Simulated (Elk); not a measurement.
# Single-point calculation of C (part 1 of 2)

- system: C (R-3m, 2 atoms in the cell)
- method: DFT, AM05, all-electron APW+lo, Dirac cores, scalar-relativistic bands (Elk 11.2.3 (patched build))

The structure derives from an entry of the Crystallography Open Database. The run did not end well. It belongs to a series of runs on one base structure; here: settings varied at random.

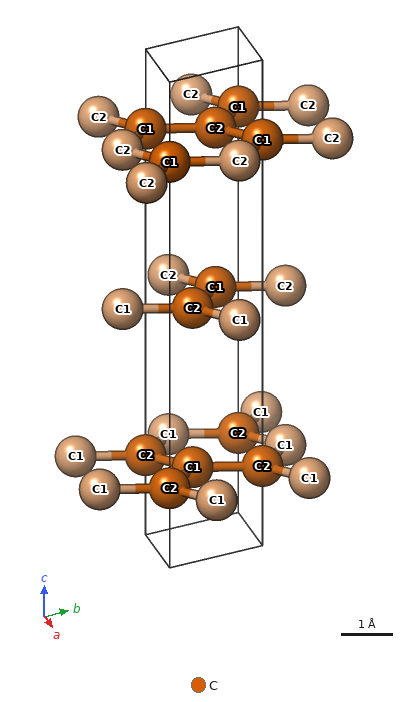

**Figure 1.** The input geometry (ball-and-stick view of the cell 3 times as large as that of the calculation, set on its symmetry axes, seen slightly off an axis; neighbours outside the cell are drawn fainter; atoms are numbered from 1 in the order of the input).

## Input file (elk.in)
```
tasks
  0
  110
  115
  195

xctype
  30

rgkmax
  7

gmaxvr
  10

lmaxapw
  8

lmaxo
  6

lmaxi
  4

nrmtscf
  1.5

nempty
  4

epspot
  1e-06

epsengy
  0.0001

maxscl
  100

swidth
  0.0005

stype
  3

lradstp
  4

mixtype
  3

hmaxvr
  6

tforce
  .false.

autolinengy
  .true.

sppath
  './'

avec
  2.32063793772 1.33982093804 6.32493497611
  -2.32063793772 1.33982093804 6.32493497611
  0.00000000000 -2.67964187607 6.32493497611

atoms
  1
  'C.in'
  2
  0.836000000000 0.836000000000 0.836000000000   0.000 0.000 0.000
  0.164000000000 0.164000000000 0.164000000000   0.000 0.000 0.000

ngridk
  13 13 13
```

## Species file C.in
```
 'C'                                        : spsymb
 'carbon'                                   : spname
  -6.00000                                  : spzn
   21894.16674                              : spmass
  0.816497E-06    0.9700    39.9481    300    : rminsp, rmt, rmaxsp, nrmt
   4                                        : nstsp
   1   0   1   2.00000  T                   : nsp, lsp, ksp, occsp, spcore
   2   0   1   2.00000  F
   2   1   1   1.00000  F
   2   1   2   1.00000  F
   1                                        : apword
    0.1500   0  F                           : apwe0, apwdm, apwve
   0                                        : nlx
   3                                        : nlorb
   0   2                                    : lorbl, lorbord
    0.1500   0  F                           : lorbe0, lorbdm, lorbve
    0.1500   1  F
   1   2                                    : lorbl, lorbord
    0.1500   0  F                           : lorbe0, lorbdm, lorbve
    0.1500   1  F
   0   2                                    : lorbl, lorbord
    0.1500   0  F                           : lorbe0, lorbdm, lorbve
   -0.5012   0  T
```

Launched with:
```bash
OMP_NUM_THREADS=1 elk
```

## Standard output
```
┌─────────────────────────────────┐
│ Elk code version 11.2.3 started │
└─────────────────────────────────┘

Info(readinput): the functional depends on the density's gradient
 twice the muffin-tin radial points are taken where nrmtscf is not given

┌──────────────────┐
│ Current task : 0 │
└──────────────────┘

Info(findsymcrys): atomic basis shift (lattice) :
  0.5000000000      0.5000000000      0.5000000000
See GEOMETRY.OUT for new atomic positions

Warning(linengy): could not find 1 linearisation energies in s.c. loop 1

Warning(rhonorm): total charge density incorrect for s.c. loop 1
 Calculated :    12.01239810
 Required   :    12.00000000

Warning(linengy): could not find 1 linearisation energies in s.c. loop 2

Warning(occupy): minimum eigenvalue less than minimum linearisation energy :   -2.894388717      -2.501200000
 for s.c. loop 2

Warning(linengy): could not find 1 linearisation energies in s.c. loop 3

Warning(occupy): minimum eigenvalue less than minimum linearisation energy :   -2.718579362      -2.501200000
 for s.c. loop 3

Warning(linengy): could not find 1 linearisation energies in s.c. loop 4

Warning(occupy): minimum eigenvalue less than minimum linearisation energy :   -2.873206435      -2.501200000
 for s.c. loop 4

Warning(linengy): could not find 1 linearisation energies in s.c. loop 5

Warning(occupy): minimum eigenvalue less than minimum linearisation energy :   -2.814843137      -2.501200000
 for s.c. loop 5

Warning(linengy): could not find 1 linearisation energies in s.c. loop 6

Warning(linengy): could not find 1 linearisation energies in s.c. loop 7

Warning(occupy): minimum eigenvalue less than minimum linearisation energy :   -6.031136772      -2.501200000
 for s.c. loop 7

Warning(rhonorm): total charge density incorrect for s.c. loop 7
 Calculated :    11.98567239
 Required   :    12.00000000

Warning(linengy): could not find 1 linearisation energies in s.c. loop 8

Warning(rhonorm): total charge density incorrect for s.c. loop 8
 Calculated :    12.01312949
 Required   :    12.00000000

Warning(linengy): could not find 1 linearisation energies in s.c. loop 9

Warning(occupy): minimum eigenvalue less than minimum linearisation energy :   -6.426670952      -2.501200000
 for s.c. loop 9

Warning(rhonorm): total charge density incorrect for s.c. loop 9
 Calculated :    11.98680346
 Required   :    12.00000000

Warning(linengy): could not find 1 linearisation energies in s.c. loop 10

Warning(occupy): minimum eigenvalue less than minimum linearisation energy :   -4.235639832      -2.501200000
 for s.c. loop 10

Warning(linengy): could not find 1 linearisation energies in s.c. loop 11

Warning(occupy): minimum eigenvalue less than minimum linearisation energy :   -3.704331861      -2.501200000
 for s.c. loop 11

Warning(linengy): could not find 1 linearisation energies in s.c. loop 12

Warning(occupy): minimum eigenvalue less than minimum linearisation energy :   -3.453181798      -2.501200000
 for s.c. loop 12

Warning(linengy): could not find 1 linearisation energies in s.c. loop 13

Warning(occupy): minimum eigenvalue less than minimum linearisation energy :   -3.098911735      -2.501200000
 for s.c. loop 13

Warning(linengy): could not find 1 linearisation energies in s.c. loop 14

Warning(occupy): minimum eigenvalue less than minimum linearisation energy :   -2.597464771      -2.501200000
 for s.c. loop 14

Warning(linengy): could not find 1 linearisation energies in s.c. loop 15

Warning(linengy): could not find 1 linearisation energies in s.c. loop 16

Warning(occupy): minimum eigenvalue less than minimum linearisation energy :   -5.831062282      -2.501200000
 for s.c. loop 16

Warning(rhonorm): total charge density incorrect for s.c. loop 16
 Calculated :    11.97893721
 Required   :    12.00000000

Warning(linengy): could not find 1 linearisation energies in s.c. loop 17

Warning(occupy): minimum eigenvalue less than minimum linearisation energy :   -3.408676836      -2.501200000
 for s.c. loop 17

Warning(rhonorm): total charge density incorrect for s.c. loop 17
 Calculated :    11.98723245
 Required   :    12.00000000

Warning(linengy): could not find 1 linearisation energies in s.c. loop 18

Warning(occupy): minimum eigenvalue less than minimum linearisation energy :   -3.397432919      -2.501200000
 for s.c. loop 18

Warning(linengy): could not find 1 linearisation energies in s.c. loop 19

Warning(occupy): minimum eigenvalue less than minimum linearisation energy :   -2.888330383      -2.501200000
 for s.c. loop 19

Warning(linengy): could not find 1 linearisation energies in s.c. loop 20

Warning(occupy): minimum eigenvalue less than minimum linearisation energy :   -2.516014054      -2.501200000
 for s.c. loop 20

Warning(linengy): could not find 1 linearisation energies in s.c. loop 21

Warning(linengy): could not find 1 linearisation energies in s.c. loop 22

Warning(occupy): minimum eigenvalue less than minimum linearisation energy :   -6.032081927      -2.501200000
 for s.c. loop 22

Warning(rhonorm): total charge density incorrect for s.c. loop 22
 Calculated :    11.96980592
 Required   :    12.00000000

Warning(linengy): could not find 1 linearisation energies in s.c. loop 23

Warning(occupy): minimum eigenvalue less than minimum linearisation energy :   -5.292936364      -2.501200000
 for s.c. loop 23

Warning(rhonorm): total charge density incorrect for s.c. loop 23
 Calculated :    11.98746291
 Required   :    12.00000000

Warning(linengy): could not find 1 linearisation energies in s.c. loop 24

Warning(occupy): minimum eigenvalue less than minimum linearisation energy :   -3.462957097      -2.501200000
 for s.c. loop 24

Warning(linengy): could not find 1 linearisation energies in s.c. loop 25

Warning(occupy): minimum eigenvalue less than minimum linearisation energy :   -2.504924188      -2.501200000
 for s.c. loop 25

Warning(linengy): could not find 1 linearisation energies in s.c. loop 26

Warning(linengy): could not find 1 linearisation energies in s.c. loop 27

Warning(occupy): minimum eigenvalue less than minimum linearisation energy :   -6.126509057      -2.501200000
 for s.c. loop 27

Warning(rhonorm): total charge density incorrect for s.c. loop 27
 Calculated :    11.97525254
 Required   :    12.00000000

Warning(linengy): could not find 1 linearisation energies in s.c. loop 28

Warning(occupy): minimum eigenvalue less than minimum linearisation energy :   -4.454914643      -2.501200000
 for s.c. loop 28

Warning(rhonorm): total charge density incorrect for s.c. loop 28
 Calculated :    11.98770573
 Required   :    12.00000000

Warning(linengy): could not find 1 linearisation energies in s.c. loop 29

Warning(occupy): minimum eigenvalue less than minimum linearisation energy :   -2.894746637      -2.501200000
 for s.c. loop 29

Warning(linengy): could not find 1 linearisation energies in s.c. loop 30

Warning(linengy): could not find 1 linearisation energies in s.c. loop 31

Warning(occupy): minimum eigenvalue less than minimum linearisation energy :   -6.360695728      -2.501200000
 for s.c. loop 31

Warning(rhonorm): total charge density incorrect for s.c. loop 31
 Calculated :    11.98135911
 Required   :    12.00000000

Warning(linengy): could not find 1 linearisation energies in s.c. loop 32

Warning(occupy): minimum eigenvalue less than minimum linearisation energy :   -4.722684493      -2.501200000
 for s.c. loop 32

Warning(rhonorm): total charge density incorrect for s.c. loop 32
 Calculated :    11.98745233
 Required   :    12.00000000

Warning(linengy): could not find 1 linearisation energies in s.c. loop 33

Warning(occupy): minimum eigenvalue less than minimum linearisation energy :   -3.084494365      -2.501200000
 for s.c. loop 33

Warning(linengy): could not find 1 linearisation energies in s.c. loop 34

Warning(linengy): could not find 1 linearisation energies in s.c. loop 35

Warning(occupy): minimum eigenvalue less than minimum linearisation energy :   -6.351225822      -2.501200000
 for s.c. loop 35

Warning(rhonorm): total charge density incorrect for s.c. loop 35
 Calculated :    11.98157062
 Required   :    12.00000000

Warning(linengy): could not find 1 linearisation energies in s.c. loop 36

Warning(occupy): minimum eigenvalue less than minimum linearisation energy :   -4.782840024      -2.501200000
 for s.c. loop 36

Warning(rhonorm): total charge density incorrect for s.c. loop 36
 Calculated :    11.98738365
 Required   :    12.00000000

Warning(linengy): could not find 1 linearisation energies in s.c. loop 37

Warning(occupy): minimum eigenvalue less than minimum linearisation energy :   -3.121228225      -2.501200000
 for s.c. loop 37

Warning(linengy): could not find 1 linearisation energies in s.c. loop 38

Warning(linengy): could not find 1 linearisation energies in s.c. loop 39

Warning(occupy): minimum eigenvalue less than minimum linearisation energy :   -6.348502777      -2.501200000
 for s.c. loop 39

Warning(rhonorm): total charge density incorrect for s.c. loop 39
 Calculated :    11.98153943
 Required   :    12.00000000

Warning(linengy): could not find 1 linearisation energies in s.c. loop 40

Warning(occupy): minimum eigenvalue less than minimum linearisation energy :   -4.801570336      -2.501200000
 for s.c. loop 40

Warning(rhonorm): total charge density incorrect for s.c. loop 40
 Calculated :    11.98737706
 Required   :    12.00000000

Warning(linengy): could not find 1 linearisation energies in s.c. loop 41

Warning(occupy): minimum eigenvalue less than minimum linearisation energy :   -3.135066912      -2.501200000
 for s.c. loop 41

Warning(linengy): could not find 1 linearisation energies in s.c. loop 42

Warning(linengy): could not find 1 linearisation energies in s.c. loop 43

Warning(occupy): minimum eigenvalue less than minimum linearisation energy :   -6.346859734      -2.501200000
 for s.c. loop 43

Warning(rhonorm): total charge density incorrect for s.c. loop 43
 Calculated :    11.98151151
 Required   :    12.00000000

Warning(linengy): could not find 1 linearisation energies in s.c. loop 44

Warning(occupy): minimum eigenvalue less than minimum linearisation energy :   -4.810884605      -2.501200000
 for s.c. loop 44

Warning(rhonorm): total charge density incorrect for s.c. loop 44
 Calculated :    11.98737854
 Required   :    12.00000000

Warning(linengy): could not find 1 linearisation energies in s.c. loop 45

Warning(occupy): minimum eigenvalue less than minimum linearisation energy :   -3.142018163      -2.501200000
 for s.c. loop 45

Warning(linengy): could not find 1 linearisation energies in s.c. loop 46

Warning(linengy): could not find 1 linearisation energies in s.c. loop 47

Warning(occupy): minimum eigenvalue less than minimum linearisation energy :   -6.345728765      -2.501200000
 for s.c. loop 47

Warning(rhonorm): total charge density incorrect for s.c. loop 47
 Calculated :    11.98149256
 Required   :    12.00000000

Warning(linengy): could not find 1 linearisation energies in s.c. loop 48

Warning(occupy): minimum eigenvalue less than minimum linearisation energy :   -4.816466499      -2.501200000
 for s.c. loop 48

Warning(rhonorm): total charge density incorrect for s.c. loop 48
 Calculated :    11.98738067
 Required   :    12.00000000

Warning(linengy): could not find 1 linearisation energies in s.c. loop 49

Warning(occupy): minimum eigenvalue less than minimum linearisation energy :   -3.145797095      -2.501200000
 for s.c. loop 49

Warning(linengy): could not find 1 linearisation energies in s.c. loop 50
```

## INFO.OUT (set-up, first and last loops)
```
┌─────────────────────────┐
│ Elk code version 11.2.3 │
└─────────────────────────┘

All units are atomic (Hartree, Bohr, etc.)

┌─────────────────────────────────────────────────┐
│ Ground-state run starting from atomic densities │
└─────────────────────────────────────────────────┘

Lattice vectors :
   2.320637938       1.339820938       6.324934976
  -2.320637938       1.339820938       6.324934976
   0.000000000      -2.679641876       6.324934976

Reciprocal lattice vectors :
   1.353762516      0.7815951531      0.3311330647
  -1.353762516      0.7815951531      0.3311330647
  0.1239451782E-16  -1.563190306      0.3311330647

Unit cell volume      :    117.9944183
Brillouin zone volume :    2.102219893

Muffin-tin inner radius fraction :   0.1000000000E-01

Nuclei treated as point charges
```

Run time: the Elk run behind this (2 atoms in its input) was stopped at its time limit after 72 min of wall time on one thread of Arm Neoverse N1. The host was shared, so the time is rough.
